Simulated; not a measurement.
Input

```
crystal:
  lattice:
    - [-1.9750285596, 1.9750285596, 6.3954343597]
    - [1.9750285596, -1.9750285596, 6.3954343597]
    - [1.9750285596, 1.9750285596, -6.3954343597]
  atoms:
    - { symbol: Ba, position: [0.0, 0.0, 0.0] }
    - { symbol: P, position: [0.65093222, 0.65093222, 0.0] }
    - { symbol: P, position: [0.34906778, 0.34906778, 0.0] }
    - { symbol: Rh, position: [0.75, 0.25, 0.5] }
    - { symbol: Rh, position: [0.25, 0.75, 0.5] }
basis:
  ecutwfc: 420
kpoints:
  mp_grid: { grid: [12, 12, 12] }
hamiltonian:
  xc: pbesol
scf:
  occupations: { method: gaussian, width: 0.1 }
output:
  forces: true
  stress: true
  eigenvalues: true
  write_density: true
  write_potential: true
  elf: true
  volumetric_format: npy
relax:
  adjacent_minimum: "off"
  f_tol: 0.005
  max_steps: 80
  cell: { stress_tol: 0.05 }
```

Launched as:

```sh
dft run input.yaml --threads 2 --pin off --max-ram 7168MiB --backend cpu --events-out ev --progress --plain --runs-dir out
```

Below, planes, directions and counts refer to the conventional cell (a = 3.91 Å, b = 3.91 Å, c = 12.55 Å, α = 90.00°, β = 90.00°, γ = 90.00°).

The fields are those of the relaxed geometry.

Space group I4/mmm; a cell that goes back to a database of computed crystals (as listed there, or changed since), not necessarily the ambient phase; computed without spin polarisation.

These are results of DFT PBEsol, scalar-relativistic, plane waves, PAW, not measurements.

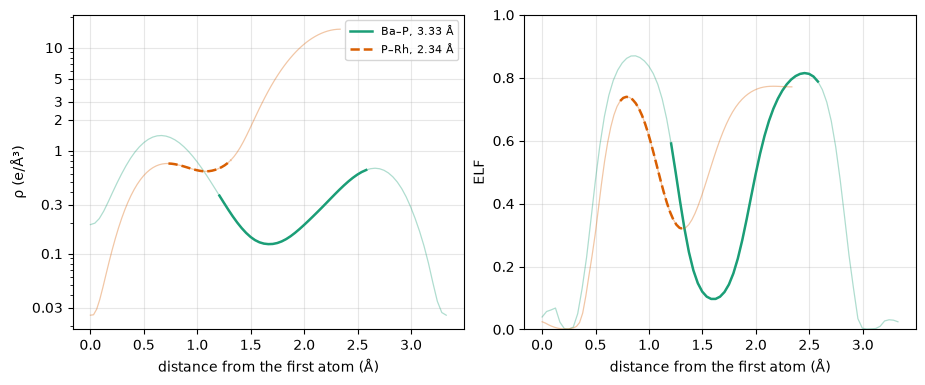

BaP₂Rh₂. Valence charge density (pseudo) and electron localisation function along straight lines between neighbouring atoms. Thin, pale parts lie inside the atomic spheres.

The density is the valence pseudo-density of a PAW calculation; it isn't the true density close to the nuclei.

**Compare the contacts.**

Ba–P (3.33 Å): ρ at the midpoint is about 0.12 e/Å³; the ELF peaks at about 0.80 in the valence shell of P, 0.9 Å from its nucleus, and drops to about 0.10 between the two atoms (no localised pair shows between them).
P–Rh (2.34 Å): the density is about 0.65 e/Å³ at the midpoint; the ELF peaks at about 0.75 in the valence shell of P, 0.8 Å from its nucleus, and is about 0.40 at the midpoint.

Cost: a run of the PBEsol cell relaxation behind this (5 atoms in its input) took 92 s of wall time on 2 threads of Intel Xeon Platinum 8488C (Sapphire Rapids), with a peak memory of 0.76 GiB. The host was shared, and the program was a development build.
